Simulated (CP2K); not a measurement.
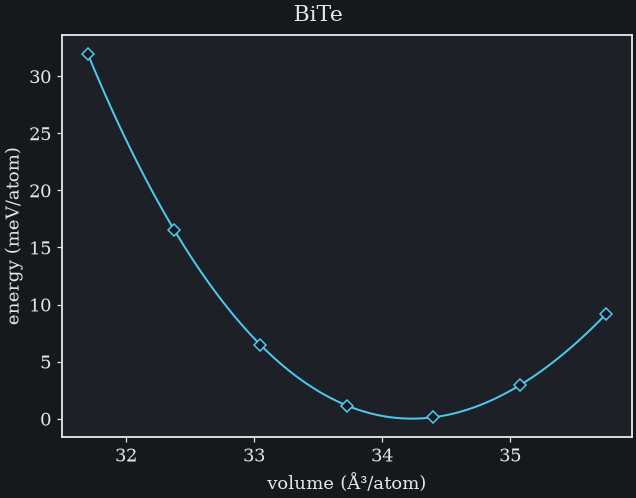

Plotted: energy against volume for BiTe, space group R-3m (No. 166).

Structure:
```
CELL_PARAMETERS angstrom
4.33941 0.00000 0.00000
1.63419 4.01993 0.00000
1.63419 1.09973 3.86658
ATOMIC_POSITIONS crystal
Bi 0.50000 0.50000 0.50000
Te 0.00000 0.00000 0.00000
```

How it was computed, with CP2K 2026.2: DFT in Gaussian orbitals with a plane-wave density, no spin polarisation; energies at scaled volumes of the given cell, shape and fractions fixed, counted from the fit's minimum, third-order Birch-Murnaghan fit. Level: PBE.

k mesh 7×7×7; occupations Fermi–Dirac; smearing width 0.05 eV; potentials GTH PBE with UZH TZVP basis; density cutoff 6123 eV; program settings ngrids 4, basis sets Bi TZVP-MOLOPT-PBE-GTH-q5, basis sets Te TZVP-MOLOPT-PBE-GTH-q6, cutoff ry 450 Ry, rel cutoff ry 60 Ry.

From this curve and the settings, what does the calculation give for the pressure at the same points?

The pressure falls from 4.34 GPa at volume 31.70 Å³/atom to −1.86 GPa at 35.75 Å³/atom, and changes sign near 34.24 Å³/atom.

```
volume (Å³/atom)  pressure (GPa)
           31.70            4.34
           32.38            3.01
           33.05            1.81
           33.72            0.73
           34.40           -0.23
           35.07           -1.09
           35.75           -1.86
```

Limits of the calculation: spin-orbit coupling left out, heavy elements; the atomic fractions, and in a volume scan the shape, are frozen while scaling, which makes layered, chain and framework solids too stiff.

The PBE equation of state behind this (2 atoms in its input) took 4.5 min on one thread of Arm Neoverse N1. The host was shared with other jobs, which can slow a run.
